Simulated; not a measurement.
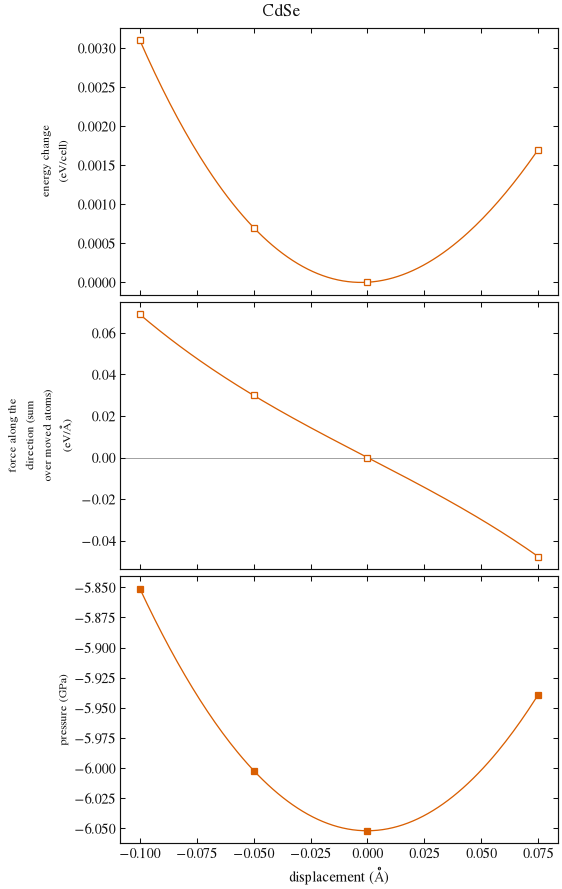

Computed with an electronic-structure code: all atoms of one element of a crystal moved along a line, all else fixed, by plane-wave density functional theory with PAW datasets, free energies less that of the undisturbed cell, pressure positive in compression; scalar-relativistic. Level: LDA, no spin polarisation.

- wave cutoff: 420 eV
- k mesh: 14×14×14
- occupations: Gaussian
- smearing width: 0.15 eV
- k shift: (0, 0, 0) (mesh steps)
- start: as given
- moved element: Se
- direction: (0, 0, −1) (Cartesian unit vector)

The given structure:
```
CELL_PARAMETERS angstrom
0.00000 2.87396 2.87396
2.87396 0.00000 2.87396
2.87396 2.87396 0.00000
ATOMIC_POSITIONS crystal
Cd 0.00000 0.00000 0.00000
Se 0.50000 0.50000 0.50000
```

**Figure.** Energy change, force along the direction (sum over moved atoms) and pressure against displacement for CdSe, space group Fm-3m (No. 225).

The energy rises on both sides of the starting structure, which is therefore the lowest of these points. The energy change is 0.0031 eV/cell at displacement −0.100 Å and 0.0017 eV/cell at 0.075 Å; the lowest computed point is at displacement 0.000 Å (0.0000 eV/cell). The force along the direction (sum over moved atoms) falls from 0.0689 eV/Å at displacement −0.100 Å to −0.0477 eV/Å at 0.075 Å, and changes sign near 0.000 Å. The pressure goes from −5.851 GPa at displacement −0.100 Å to −5.939 GPa at 0.075 Å, not monotonically, with a low of −6.052 GPa at 0.000 Å.

Limits of the calculation: reference crystal is not relaxed.

Timing: 4 of the runs behind this (LDA single point; inputs of 2 atoms) took 7.5 to 32 s of wall time each, on one thread (processor not recorded). Launch command: `dft run input.yaml --threads 1 --pin off --max-ram 1228MiB --backend cpu --events-out ev --progress --plain --runs-dir out`. The program was a development build.
